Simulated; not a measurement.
Given this structure:

```
CELL_PARAMETERS angstrom
2.69994 0.00000 0.00000
0.00000 4.99681 0.00000
0.00000 0.00000 27.18737
ATOMIC_POSITIONS crystal
O 0.50000 0.78049 0.27586
W 0.00000 0.00000 0.31621
O 0.50000 0.21951 0.35656
O 0.00000 0.71951 0.36776
W 0.50000 0.50000 0.40811
O 0.00000 0.28049 0.44846
O 0.50000 0.78049 0.45965
W 0.00000 0.00000 0.50000
O 0.50000 0.21951 0.54035
O 0.00000 0.71951 0.55154
W 0.50000 0.50000 0.59189
O 0.00000 0.28049 0.63224
O 0.50000 0.78049 0.64344
W 0.00000 0.00000 0.68379
O 0.50000 0.21951 0.72414
```

### Characterise the structure given above.

Composition: WO₂. Content of the cell: 5 W, 10 O (Z = 5). W takes three kinds of site: two a cell with five O and two W (1.98 to 2.06 Å to O, 2.70 Å to W); two a cell with six O and two W (1.98 to 2.06 Å to O, 2.70 Å to W); one a cell with six O and two W (1.98 to 2.06 Å to O, 2.70 Å to W). Counting contacts within bonding distance, the coordination numbers are O 2 to 3 (mean 2.8). The contacts within bonding distance build WO2 layers parallel to (001).

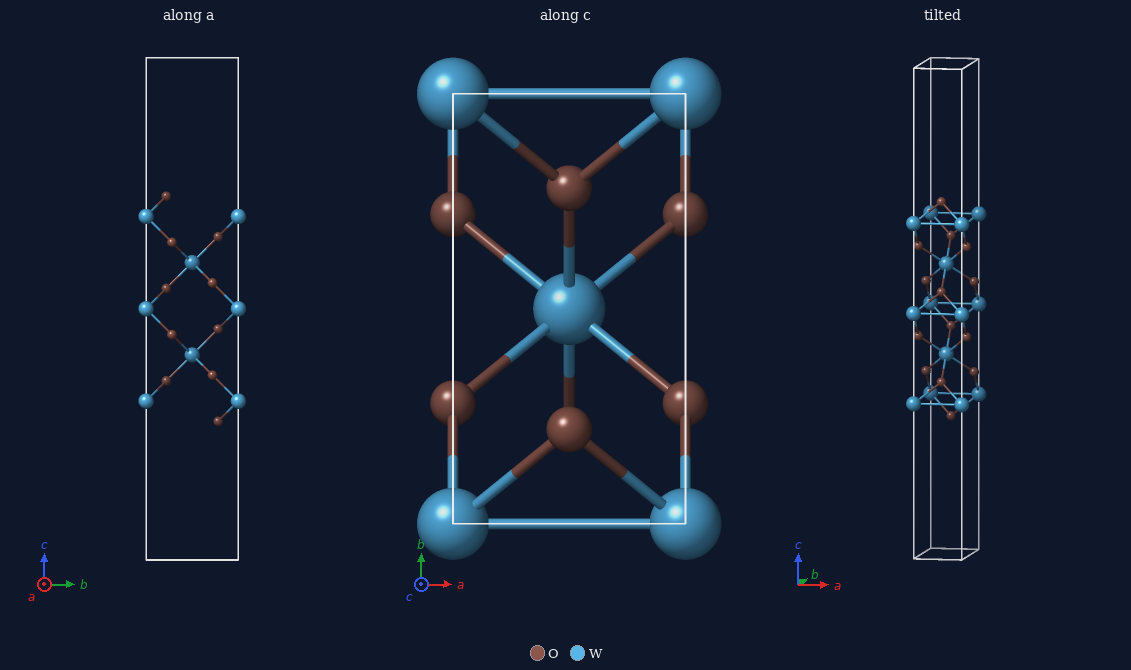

The figure gives a ball-and-stick picture of the atoms, viewed along the a axis, along the c axis and slightly off an axis. One simulation cell is framed, with atoms on its boundary repeated. Colours: tungsten blue, oxygen brown.

It goes back to a structure based on an entry of the Materials Project, from which, or from its relaxed cell, a slab was cut. Earlier steps of the study, as a rule a relaxation of our own, may have changed the cell and positions, so they can lie some per cent off the listed ones. It was the input of a calculation with the program.

At this level of theory the run's own cell isn't at rest (forces up to 4.5 eV/Å), so its distances can differ from those at equilibrium, the more so the softer the solid.

Run time: the PBE single point behind this (15 atoms in its input) needed 28 s of wall time on 2 threads of Intel Xeon 6975P-C (Granite Rapids), with a peak memory of 1 GiB. Command: `dft run input.yaml --threads 2 --pin off --max-ram 5120MiB --backend cpu --events-out ev --progress --plain --runs-dir out`. The host was shared, and the program was a development build.
